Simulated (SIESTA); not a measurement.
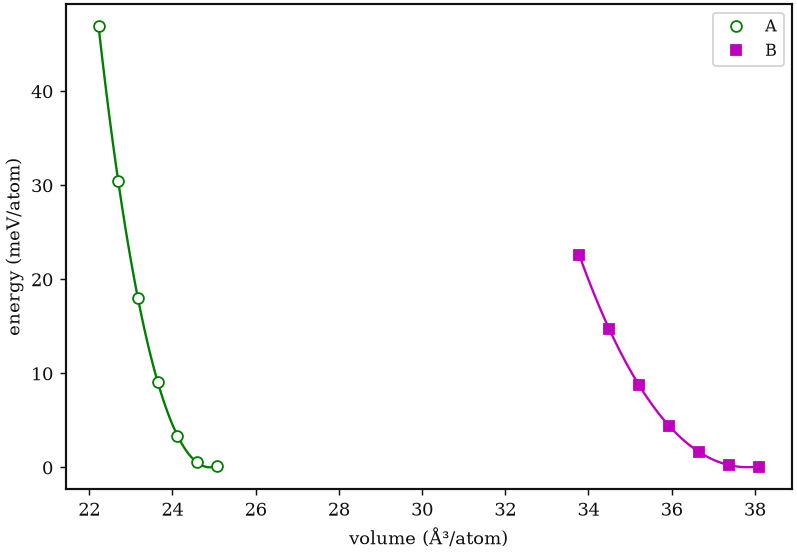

The figure compares two calculations of the energy against volume, each curve from its own zero. The first is for AgBr, space group Fm-3m (No. 225).

The cell holds 2 atoms.

Method: DFT in numerical atomic orbitals with pseudopotentials, no spin polarisation; energies at scaled volumes of the given cell, shape and fractions fixed, counted from the fit's minimum, third-order Birch-Murnaghan fit (SIESTA 5.4.2). Level: PBE.

```
         setting                                                                     value
          k mesh                                                                     8×8×8
     occupations                                                               Fermi–Dirac
  smearing width                                                                   0.05 eV
      potentials  PseudoDojo 0.4 standard, converted to PSML, two zetas on semicore shells
program settings                                             basis DZP, mesh cutoff 800 Ry
```

In the second, Ag is replaced by K on all its sites, which gives KBr in the same structure.

Which of A and B is the second calculation, and what did the change do?

B. The equilibrium volume rises from 24.90 to 37.82 Å³/atom (+52 %) and the bulk modulus falls from 41.1 to 13.8 GPa (−66 %).

For AgBr, limits of the calculation: mulliken charges mean little with such far-reaching orbitals; short basis over semicore shells.

For KBr, limits of the calculation: mulliken charges mean little with such far-reaching orbitals.

V0 and the bulk modulus come from third-order Birch–Murnaghan fits.

Of two timed runs behind this (PBE equation of state; inputs of 2 atoms), the shorter needed 3.1 min of wall time and the longer 3.7 min, on one thread of Arm Neoverse V1. The hosts were shared, so the times are rough.
